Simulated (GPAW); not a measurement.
The GPAW input:

```python
from ase import Atoms
from ase.dft.bandgap import bandgap
from ase.io import write
from ase.units import GPa
from gpaw import GPAW, PW, setup_paths

setup_paths.insert(0, '.')

atoms = Atoms(['Pt', 'Pt', 'In', 'In', 'In'],
              cell=[[4.5722574068, 0.0, 0.0],
                    [-2.2861287034, 3.9596910669, 0.0],
                    [0.0, 0.0, 5.57637613]],
              scaled_positions=[[0.3333333333, 0.6666666667, 0.16282964],
                                [0.6666666667, 0.3333333333, 0.83717036],
                                [0.3333333333, 0.6666666667, 0.65032582],
                                [0.6666666667, 0.3333333333, 0.34967418],
                                [0.0, 0.0, 0.0]],
              pbc=True)

calc = GPAW(mode=PW(600),
            xc='PBEsol',
            kpts={'size': (5, 5, 3), 'gamma': True},
            occupations={'name': 'fermi-dirac', 'width': 0.05},
            nbands=57,
            convergence={'density': 1e-05, 'energy': 1e-05},
            maxiter=150,
            txt='gpaw.txt')
atoms.calc = calc
energy = atoms.get_potential_energy()
forces = atoms.get_forces()
stress = atoms.get_stress()
calc.write('gs.gpw')
write('result.traj', atoms)
print(f'Energy: {energy:.6f} eV')
print('Forces (eV/A):')
print(forces.round(4))
print('Stress (GPa):', (stress / GPa).round(3))
print('Fermi level:', round(calc.get_fermi_level(), 4), 'eV')
print(f'Gap: {bandgap(calc)[0]:.4f} eV, direct: {bandgap(calc, direct=True)[0]:.4f} eV')

path = atoms.cell.bandpath('GMKGALHA,LM,KH', npoints=60, eps=1e-4)
bs_calc = calc.fixed_density(kpts=path, symmetry='off', nbands=82,
                             convergence={'bands': 'CBM+6.0', 'eigenstates': 1e-6}, txt='bands.txt')
bs = bs_calc.band_structure()
bs.write('bs.json')
print(f'Gap on the path: {bandgap(bs_calc)[0]:.4f} eV')
```

System: Pt2In3, space group P-3m1, 5 atoms in the cell.

Computed with GPAW: PBEsol, PAW data sets generated in the run's folder for this functional, no spin polarisation, no spin-orbit coupling, 5×5×3 k mesh, 600 eV cutoff, Fermi-Dirac smearing of 0.05 eV.

What will the band structure look like? The path is Γ–M–K–Γ–A–L–H–A|L–M|K–H.

A metal: 4 bands cross the Fermi level along this path. Bands cross the Fermi level on Γ–M, K–Γ, Γ–A, A–L, L–H, H–A and K–H, and not on M–K and L–M. At M the nearest levels lie 1.44 eV below and 0.82 eV above the Fermi level.

The k mesh is coarse (spacing up to 0.38 Å⁻¹), so the values aren't converged. Spin-orbit coupling is left out, which matters for Pt and In. The cell comes from a database of computed structures, and whether it is the stable form of this composition wasn't checked. Bands are joined in order of energy, so crossings between the computed points show as kinks or gaps.

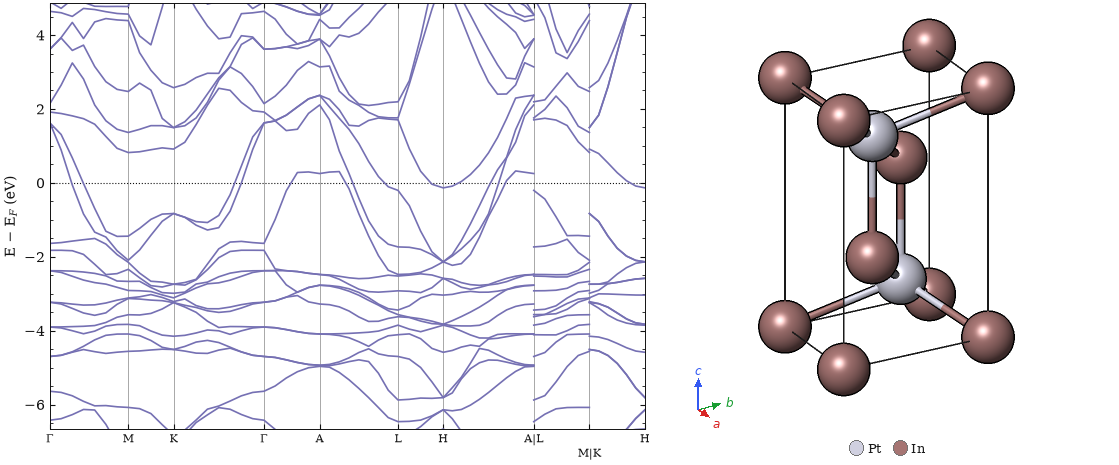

Band structure, beside the structure. Energies are counted from the Fermi level.

Run time: the PBEsol band structure behind this (5 atoms in its input) took 4.1 min of wall time on one thread of Intel Xeon Platinum 8259CL (Skylake/Cascade Lake). The host was shared, so the time is rough.
